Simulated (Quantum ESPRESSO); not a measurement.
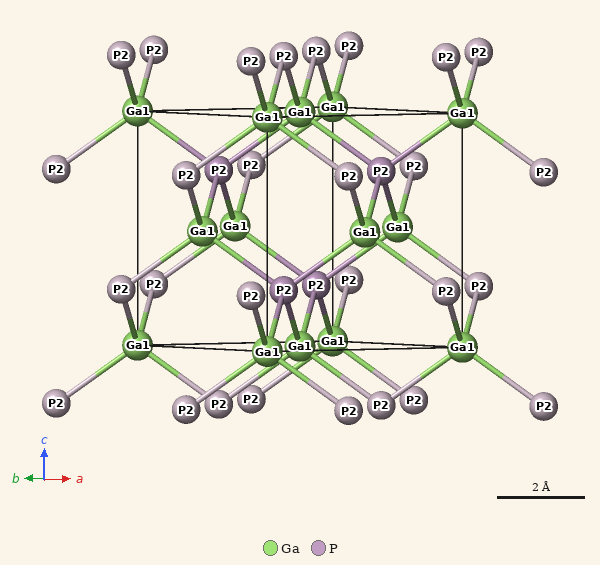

Figure 1. The structure as given in the input (ball-and-stick view of the cell 4 times as large as that of the calculation, set on its symmetry axes, seen at an oblique angle; neighbours outside the cell are drawn fainter; atoms are numbered from 1 in the order of the input). Near neighbours in the crystal (not all of them lie inside the picture): Ga has 4 P at 2.34 Å; P has 4 Ga at 2.34 Å.

## GaP: single-point calculation

System: GaP (F-43m, 2 atoms in the cell).
Method: Kohn-Sham DFT of a periodic cell, vdW-DF3-opt2, PseudoDojo 0.4.1 SR PBE standard, no spin polarisation (Quantum ESPRESSO 7.5).

The structure derives from an entry of the Crystallography Open Database. The volume is scaled by 0.98.

Log
```
This program is part of the open-source Quantum ESPRESSO suite
     for quantum simulation of materials; please cite
         "P. Giannozzi et al., J. Phys.:Condens. Matter 21 395502 (2009);
         "P. Giannozzi et al., J. Phys.:Condens. Matter 29 465901 (2017);
         "P. Giannozzi et al., J. Chem. Phys. 152 154105 (2020);
          URL
     in publications or presentations arising from this work. More details at

     IMPORTANT: XC functional enforced from input :
     Exchange-correlation= VDW-DF3-OPT2
                           (   1   4  46   0   4   0   0)
     Any further DFT definition will be discarded
     Please, verify this is what you really want

     Message from routine setup:
     using ibrav=0 with symmetry is DISCOURAGED, use correct ibrav instead

     G-vector sticks info
     --------------------
     sticks:   dense  smooth     PW     G-vecs:    dense   smooth      PW
     Sum        1159    1159    349                25893    25893    4111

     Using Slab Decomposition

     bravais-lattice index     =            0
     lattice parameter (alat)  =       7.2343  a.u.
     unit-cell volume          =     267.7144 (a.u.)^3
     number of atoms/cell      =            2
     number of atomic types    =            2
     number of electrons       =        18.00
     number of Kohn-Sham states=           15
     kinetic-energy cutoff     =      80.0000  Ry
     charge density cutoff     =     320.0000  Ry
     scf convergence threshold =      4.0E-10
     mixing beta               =       0.5000
     number of iterations used =            8  plain     mixing
     Exchange-correlation= VDW-DF3-OPT2
                           (   1   4  46   0   4   0   0)

     celldm(1)=   7.234284  celldm(2)=   0.000000  celldm(3)=   0.000000
     celldm(4)=   0.000000  celldm(5)=   0.000000  celldm(6)=   0.000000

     crystal axes: (cart. coord. in units of alat)
               a(1) = (   0.000000   0.707107   0.707107 )
               a(2) = (   0.707107   0.000000   0.707107 )
               a(3) = (   0.707107   0.707107   0.000000 )

     reciprocal axes: (cart. coord. in units 2 pi/alat)
               b(1) = ( -0.707107  0.707107  0.707107 )
               b(2) = (  0.707107 -0.707107  0.707107 )
               b(3) = (  0.707107  0.707107 -0.707107 )

     PseudoPot. # 1 for Ga read from file:
     Ga.upf
     Pseudo is Norm-conserving + core correction, Zval = 13.0
     Generated using ONCVPSP code by D. R. Hamann
     Using radial grid of 1902 points,  6 beta functions with:
                l(1) =   0
                l(2) =   0
                l(3) =   1
                l(4) =   1
                l(5) =   2
                l(6) =   2

     PseudoPot. # 2 for P  read from file:
     P.upf
     Pseudo is Norm-conserving + core correction, Zval =  5.0
     Generated using ONCVPSP code by D. R. Hamann
     Using radial grid of 1298 points,  6 beta functions with:
                l(1) =   0
                l(2) =   0
                l(3) =   1
                l(4) =   1
                l(5) =   2
                l(6) =   2

     atomic species   valence    mass     pseudopotential
     Ga               13.00    69.72300     Ga( 1.00)
     P                 5.00    30.97380     P ( 1.00)

     24 Sym. Ops. (no inversion) found

   Cartesian axes

     site n.     atom                  positions (alat units)
         1        Ga     tau(   1) = (   0.0000000   0.0000000   0.0000000  )
         2        P      tau(   2) = (   1.0606602   1.0606602   1.0606602  )

     number of k points=    29  Fermi-Dirac smearing, width (Ry)=  0.0037
                       cart. coord. in units 2pi/alat
        k(    1) = (   0.0000000   0.0000000   0.0000000), wk =   0.0039062
        k(    2) = (   0.0883883   0.0883883  -0.0883883), wk =   0.0312500
        k(    3) = (   0.1767767   0.1767767  -0.1767767), wk =   0.0312500
        k(    4) = (   0.2651650   0.2651650  -0.2651650), wk =   0.0312500
        k(    5) = (  -0.3535534  -0.3535534   0.3535534), wk =   0.0156250
        k(    6) = (   0.1767767   0.0000000   0.0000000), wk =   0.0234375
        k(    7) = (   0.2651650   0.0883883  -0.0883883), wk =   0.0937500
        k(    8) = (   0.3535534   0.1767767  -0.1767767), wk =   0.0937500
        k(    9) = (  -0.2651650  -0.4419417   0.4419417), wk =   0.0937500
        k(   10) = (  -0.1767767  -0.3535534   0.3535534), wk =   0.0937500
        k(   11) = (  -0.0883883  -0.2651650   0.2651650), wk =   0.0937500
        k(   12) = (   0.0000000  -0.1767767   0.1767767), wk =   0.0468750
        k(   13) = (   0.3535534   0.0000000   0.0000000), wk =   0.0234375
        k(   14) = (   0.4419417   0.0883883  -0.0883883), wk =   0.0937500
        k(   15) = (  -0.1767767  -0.5303301   0.5303301), wk =   0.0937500
        k(   16) = (  -0.0883883  -0.4419417   0.4419417), wk =   0.0937500
        k(   17) = (   0.0000000  -0.3535534   0.3535534), wk =   0.0468750
        k(   18) = (   0.5303301  -0.0000000   0.0000000), wk =   0.0234375
        k(   19) = (  -0.0883883  -0.6187184   0.6187184), wk =   0.0937500
        k(   20) = (   0.0000000  -0.5303301   0.5303301), wk =   0.0468750
        k(   21) = (  -0.7071068   0.0000000   0.0000000), wk =   0.0117188
        k(   22) = (   0.3535534   0.1767767   0.0000000), wk =   0.0937500
        k(   23) = (  -0.2651650  -0.4419417   0.6187184), wk =   0.1875000
        k(   24) = (  -0.1767767  -0.3535534   0.5303301), wk =   0.0937500
        k(   25) = (  -0.1767767  -0.5303301   0.7071068), wk =   0.0937500
        k(   26) = (  -0.0883883  -0.4419417   0.6187184), wk =   0.1875000
        k(   27) = (   0.0000000  -0.3535534   0.5303301), wk =   0.0937500
        k(   28) = (  -0.7071068   0.1767767  -0.0000000), wk =   0.0468750
        k(   29) = (  -0.7071068   0.3535534   0.0000000), wk =   0.0234375

     Dense  grid:    25893 G-vectors     FFT dimensions: (  45,  45,  45)

     Initial potential from superposition of free atoms

     starting charge      17.9972, renormalised to      18.0000

     %%%%%%%%%%%%%%%%%%%%%%%%%%%%%%%%%%%%%%%%%%%%%%%%%%%%%%%%%%%%%%%%%%%%%%%%
     %                                                                      %
     % You are using vdW-DF, which was implemented by the Thonhauser group. %
     % Please cite the following two papers that made this development      %
     % possible and the two reviews that describe the various versions:     %
     %                                                                      %
     %   T. Thonhauser et al., PRL 115, 136402 (2015).                      %
     %   T. Thonhauser et al., PRB 76, 125112 (2007).                       %
     %   K. Berland et al., Rep. Prog. Phys. 78, 066501 (2015).             %
     %   D.C. Langreth et al., J. Phys.: Condens. Matter 21, 084203 (2009). %
     %                                                                      %
     % If you are calculating stress with vdW-DF, please also cite:         %
     %                                                                      %
     %   R. Sabatini et al., J. Phys.: Condens. Matter 24, 424209 (2012).   %
     %                                                                      %
     %%%%%%%%%%%%%%%%%%%%%%%%%%%%%%%%%%%%%%%%%%%%%%%%%%%%%%%%%%%%%%%%%%%%%%%%

     %%%%%%%%%%%%%%%%%%%%%%%%%%%%%%%%%%%%%%%%%%%%%%%%%%%%%%%%%%%%%%%%%%%%%%%%
     %                                                                      %
     %  vdW-DF NEWS:                                                        %
     %                                                                      %
     %  * vdW-DF3 is now available. DOI: 10.1021/acs.jctc.0c00471           %
     %    use with input_dft = 'vdW-DF3-opt1' or 'vdW-DF3-opt2'             %
     %                                                                      %
     %  * Unscreened and range-separated hybrid vdW-DF-cx functionals       %
     %    DOI: 10.1063/1.4986522 and 10.1088/1361-648X/ac2ad2               %
     %    use with input_dft = 'vdW-DF-cx0'    and 'vdW-DF-ahcx'            %
     %  * Unscreened and range-separated hybrid vdW-DF2-b86r functionals    %
     %    DOI: 10.1063/1.4986522 and DOI: 10.1103/PhysRevX.12.041003        %
     %    use with input_dft = 'vdW-DF2-br0' and 'vdW-DF2-ahbr'             %
     %                                                                      %
     %%%%%%%%%%%%%%%%%%%%%%%%%%%%%%%%%%%%%%%%%%%%%%%%%%%%%%%%%%%%%%%%%%%%%%%%

     Starting wfcs are   13 randomized atomic wfcs +    2 random wfcs

     Self-consistent Calculation

     iteration #  1     ecut=    80.00 Ry     beta= 0.50
     Davidson diagonalization with overlap
     ethr =  1.00E-02,  avg # of iterations =  4.9

     Threshold (ethr) on eigenvalues was too large:
     Diagonalizing with lowered threshold

     Davidson diagonalization with overlap
     ethr =  4.07E-04,  avg # of iterations =  1.9

     total energy              =    -166.67108299 Ry
     estimated scf accuracy    <       0.07332350 Ry

     iteration #  2     ecut=    80.00 Ry     beta= 0.50
     Davidson diagonalization with overlap
     ethr =  4.07E-04,  avg # of iterations =  2.0

     total energy              =    -166.68241452 Ry
     estimated scf accuracy    <       0.00689771 Ry

     iteration #  3     ecut=    80.00 Ry     beta= 0.50
     Davidson diagonalization with overlap
     ethr =  3.83E-05,  avg # of iterations =  5.0

     total energy              =    -166.68274234 Ry
     estimated scf accuracy    <       0.00121446 Ry

     iteration #  4     ecut=    80.00 Ry     beta= 0.50
     Davidson diagonalization with overlap
     ethr =  6.75E-06,  avg # of iterations =  3.0

     total energy              =    -166.68280162 Ry
     estimated scf accuracy    <       0.00002137 Ry

     iteration #  5     ecut=    80.00 Ry     beta= 0.50
     Davidson diagonalization with overlap
     ethr =  1.19E-07,  avg # of iterations =  2.4

     total energy              =    -166.68280524 Ry
     estimated scf accuracy    <       0.00000153 Ry

     iteration #  6     ecut=    80.00 Ry     beta= 0.50
     Davidson diagonalization with overlap
     ethr =  8.53E-09,  avg # of iterations =  1.9

     total energy              =    -166.68280544 Ry
     estimated scf accuracy    <       0.00000005 Ry

     iteration #  7     ecut=    80.00 Ry     beta= 0.50
     Davidson diagonalization with overlap
     ethr =  2.54E-10,  avg # of iterations =  2.9

     total energy              =    -166.68280546 Ry
     estimated scf accuracy    <          5.3E-09 Ry

     iteration #  8     ecut=    80.00 Ry     beta= 0.50
     Davidson diagonalization with overlap
     ethr =  2.93E-11,  avg # of iterations =  2.1

     total energy              =    -166.68280546 Ry
     estimated scf accuracy    <          6.6E-10 Ry

     iteration #  9     ecut=    80.00 Ry     beta= 0.50
     Davidson diagonalization with overlap
     ethr =  3.65E-12,  avg # of iterations =  2.2

     End of self-consistent calculation

          k = 0.0000 0.0000 0.0000 (  3287 PWs)   bands (ev):

    -6.7661  -6.7661  -6.7661  -6.6595  -6.6595  -4.8767   7.8172   7.8172
     7.8172   9.6392  11.6294  11.6294  11.6294  16.5190  17.6113

          k = 0.0884 0.0884-0.0884 (  3236 PWs)   bands (ev):

    -6.7818  -6.7610  -6.7610  -6.6595  -6.6595  -4.6675   6.1424   7.5756
     7.5756  10.2456  11.9911  11.9911  12.2515  16.9731  16.9731

          k = 0.1768 0.1768-0.1768 (  3233 PWs)   bands (ev):

    -6.8156  -6.7501  -6.7501  -6.6581  -6.6581  -4.0748   3.8396   7.1250
     7.1250   9.9185  12.5108  12.5108  14.1747  16.7846  16.7846

          k = 0.2652 0.2652-0.2652 (  3236 PWs)   bands (ev):

    -6.8455  -6.7419  -6.7419  -6.6539  -6.6539  -3.2430   1.8930   6.7786
     6.7786   9.5557  12.5568  12.5568  15.8211  17.6219  17.9903

          k =-0.3536-0.3536 0.3536 (  3214 PWs)   bands (ev):

    -6.8571  -6.7394  -6.7394  -6.6513  -6.6513  -2.7251   0.9926   6.6543
     6.6543   9.4252  12.4842  12.4842  16.0427  18.7121  19.5006

          k = 0.1768 0.0000 0.0000 (  3235 PWs)   bands (ev):

    -6.7914  -6.7562  -6.7562  -6.6640  -6.6560  -4.5983   6.2335   7.1385
     7.1385  10.7565  11.2783  12.6056  12.6056  15.9050  17.8551

          k = 0.2652 0.0884-0.0884 (  3238 PWs)   bands (ev):

    -6.8179  -6.7470  -6.7447  -6.6675  -6.6527  -4.1328   4.4581   6.6343
     6.6660  10.7041  11.6964  13.3545  13.4733  15.8549  17.8433

          k = 0.3536 0.1768-0.1768 (  3233 PWs)   bands (ev):

    -6.8440  -6.7398  -6.7353  -6.6655  -6.6496  -3.3627   2.4975   6.0725
     6.3361  10.5026  12.1936  13.4665  14.1946  17.4955  18.6262

          k =-0.2652-0.4419 0.4419 (  3231 PWs)   bands (ev):

    -6.8581  -6.7368  -6.7321  -6.6589  -6.6499  -2.6452   1.1954   5.6271
     6.3305  10.3557  12.2420  13.1759  15.8192  17.9125  19.5016

          k =-0.1768-0.3536 0.3536 (  3230 PWs)   bands (ev):

    -6.8538  -6.7373  -6.7347  -6.6558  -6.6543  -2.8330   1.5072   5.4678
     6.6091  10.4300  12.4322  12.9419  15.8554  17.5272  18.2230

          k =-0.0884-0.2652 0.2652 (  3241 PWs)   bands (ev):

    -6.8325  -6.7434  -6.7416  -6.6620  -6.6544  -3.6444   3.1181   5.6721
     7.0839  10.6995  12.6834  12.6841  14.2223  16.0578  18.3674

          k = 0.0000-0.1768 0.1768 (  3233 PWs)   bands (ev):

    -6.8036  -6.7551  -6.7507  -6.6626  -6.6565  -4.3301   4.9784   6.4066
     7.5351  10.8237  12.0684  12.1455  13.4013  16.0004  17.2667

          k = 0.3536 0.0000 0.0000 (  3207 PWs)   bands (ev):

    -6.8405  -6.7315  -6.7315  -6.6775  -6.6476  -3.8064   4.0640   6.0682
     6.0682   9.8942  11.4996  14.5592  14.5592  15.6336  18.5608

          k = 0.4419 0.0884-0.0884 (  3231 PWs)   bands (ev):

    -6.8604  -6.7228  -6.7198  -6.6813  -6.6441  -3.1505   2.7431   5.3202
     5.7255  10.0460  11.4203  14.5134  15.1454  17.6609  19.2828

          k =-0.1768-0.5303 0.5303 (  3230 PWs)   bands (ev):

    -6.8684  -6.7242  -6.7153  -6.6758  -6.6457  -2.3950   1.5212   4.4665
     5.7094  10.1939  12.7327  14.3764  14.8759  18.6909  19.5895

          k =-0.0884-0.4419 0.4419 (  3225 PWs)   bands (ev):

    -6.8639  -6.7294  -6.7186  -6.6659  -6.6535  -2.2564   1.3424   4.0166
     6.0208  10.4704  13.4682  14.3865  15.3846  17.0724  17.4998

          k = 0.0000-0.3536 0.3536 (  3230 PWs)   bands (ev):

    -6.8505  -6.7349  -6.7294  -6.6611  -6.6576  -2.9295   2.2728   4.2973
     6.5658  10.9346  13.4930  13.6394  14.0937  16.1127  18.8897

          k = 0.5303-0.0000 0.0000 (  3242 PWs)   bands (ev):

    -6.8800  -6.7058  -6.7058  -6.6927  -6.6393  -2.6383   2.0231   5.3072
     5.3072   9.3470  10.2543  16.7801  16.7801  17.6997  19.5729

          k =-0.0884-0.6187 0.6187 (  3253 PWs)   bands (ev):

    -6.8860  -6.7059  -6.7003  -6.6909  -6.6393  -2.0142   1.2227   4.5575
     5.2183   9.6140  10.6077  16.6739  17.0174  19.0464  19.8192

          k = 0.0000-0.5303 0.5303 (  3212 PWs)   bands (ev):

    -6.8775  -6.7166  -6.7048  -6.6807  -6.6462  -1.8157   1.0766   3.7409
     5.4803   9.9105  12.5930  16.0720  16.0742  17.1516  18.2059

          k =-0.7071 0.0000 0.0000 (  3250 PWs)   bands (ev):

    -6.8945  -6.6994  -6.6949  -6.6949  -6.6358  -1.7796   0.8620   5.0391
     5.0391   9.3640   9.5361  18.4549  18.4549  19.0717  20.7756

          k = 0.3536 0.1768 0.0000 (  3235 PWs)   bands (ev):

    -6.8405  -6.7372  -6.7328  -6.6715  -6.6496  -3.5711   3.3665   5.3246
     6.4952  11.0546  11.8835  13.1880  14.3348  16.3851  18.9508

          k =-0.2652-0.4419 0.6187 (  3238 PWs)   bands (ev):

    -6.8572  -6.7333  -6.7229  -6.6691  -6.6497  -2.7851   1.9666   4.6695
     6.0260  11.2579  12.2110  13.4774  14.9292  17.4041  19.3425

          k =-0.1768-0.3536 0.5303 (  3238 PWs)   bands (ev):

    -6.8633  -6.7328  -6.7195  -6.6651  -6.6515  -2.3020   1.2149   4.5114
     5.8061  11.2475  12.0448  14.2736  15.7366  16.7176  19.7993

          k =-0.1768-0.5303 0.7071 (  3238 PWs)   bands (ev):

    -6.8729  -6.7182  -6.7089  -6.6833  -6.6433  -2.4797   1.8456   4.6418
     5.2323  10.5733  11.2332  14.3564  16.7513  17.8988  20.2077

          k =-0.0884-0.4419 0.6187 (  3235 PWs)   bands (ev):

    -6.8734  -6.7229  -6.7053  -6.6773  -6.6479  -1.9177   1.2069   3.9700
     5.0410  10.9839  12.6807  13.9928  15.9699  17.5100  20.1465

          k = 0.0000-0.3536 0.5303 (  3239 PWs)   bands (ev):

    -6.8668  -6.7289  -6.7101  -6.6710  -6.6523  -2.1141   1.4216   3.8126
     5.4091  11.3924  13.3014  13.3737  15.8907  16.7467  18.5044

          k =-0.7071 0.1768-0.0000 (  3236 PWs)   bands (ev):

    -6.8850  -6.7088  -6.7011  -6.6863  -6.6415  -1.7295   0.9586   4.5426
     4.6094  10.5104  10.6873  16.3183  16.4306  19.3844  19.7187

          k =-0.7071 0.3536 0.0000 (  3248 PWs)   bands (ev):

    -6.8738  -6.7244  -6.7016  -6.6760  -6.6501  -1.6776   1.0694   4.1206
     4.2626  12.4931  12.6926  13.8879  13.8995  19.4821  19.6883

     the Fermi energy is     8.5557 ev

!    total energy              =    -166.68280546 Ry
     estimated scf accuracy    <          2.4E-11 Ry
     smearing contrib. (-TS)   =      -0.00000000 Ry
     internal energy E=F+TS    =    -166.68280546 Ry

     The total energy is F=E-TS. E is the sum of the following terms:
     one-electron contribution =     -75.47693488 Ry
     hartree contribution      =      51.72136532 Ry
     xc contribution           =     -45.79771640 Ry
     ewald contribution        =     -97.12951950 Ry

     convergence has been achieved in   9 iterations

     Forces acting on atoms (cartesian axes, Ry/au):

     atom    1 type  1   force =    -0.00000000   -0.00000000    0.00000000
     atom    2 type  2   force =    -0.00000000    0.00000000    0.00000000

     Total force =     0.000000     Total SCF correction =     0.000000

     Computing stress (Cartesian axis) and pressure

          total   stress  (Ry/bohr**3)                   (kbar)     P=       25.58
   0.00017390   0.00000000   0.00000000           25.58        0.00        0.00
   0.00000000   0.00017390  -0.00000000            0.00       25.58       -0.00
   0.00000000  -0.00000000   0.00017390            0.00       -0.00       25.58

=------------------------------------------------------------------------------=
   JOB DONE.
=------------------------------------------------------------------------------=
```

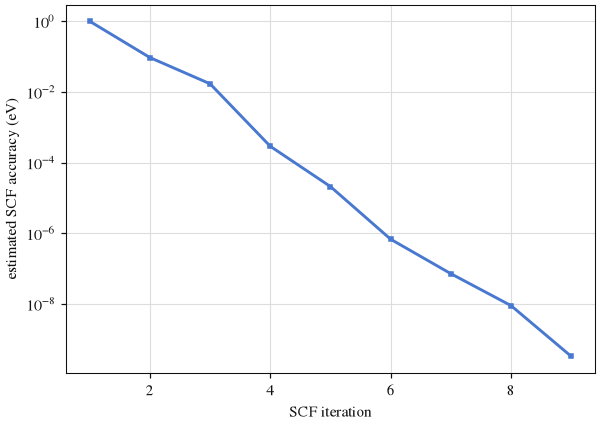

Figure 2. Convergence of the self-consistent field: estimated SCF accuracy against the iteration. The field takes 9 iterations in all.

This output came from the following input.

Input
```
&CONTROL
  calculation = 'scf'
  prefix = 'pwscf'
  outdir = './tmp'
  pseudo_dir = './pseudo'
  tprnfor = .true.
  tstress = .true.
  disk_io = 'nowf'
/
&SYSTEM
  ibrav = 0
  nat = 2
  ntyp = 2
  ecutwfc = 80
  nbnd = 15
  input_dft = 'vdw-df3-opt2'
  occupations = 'smearing'
  smearing = 'fd'
  degauss = 0.00367493
/
&ELECTRONS
  conv_thr = 4d-10
  electron_maxstep = 120
  mixing_beta = 0.5
/
ATOMIC_SPECIES
Ga    69.7230 Ga.upf
P     30.9738 P.upf
CELL_PARAMETERS angstrom
   0.0000000000    2.7069591804    2.7069591804
   2.7069591804    0.0000000000    2.7069591804
   2.7069591804    2.7069591804    0.0000000000
ATOMIC_POSITIONS crystal
Ga     0.0000000000    0.0000000000    0.0000000000
P      0.7500000000    0.7500000000    0.7500000000
K_POINTS automatic
8 8 8 0 0 0
```

Launched with:
```bash
OMP_NUM_THREADS=1 pw.x -in pw.in > pw.out
```

Summary

| quantity | value |
| --- | --- |
| outcome | converged |
| space group (tolerance 0.01 Å) | F-43m (216) |
| electrons treated | 18 |
| free energy | −2267.8351 eV |
| Fermi energy | 8.556 eV |
| gap on the k-point mesh | 1.53 eV |
| pressure | 2.56 GPa |
| largest force (length of the vector) | under 0.001 eV/Å |
| hardware | 1 thread of Arm Neoverse V1, 24 GiB of memory available, shared host |
| wall time | 91 s |
| peak memory | 0.13 GiB |

Notes

Also noted for this run: potentials made for another functional. Points of doubt noted for this run: potentials made for another functional.
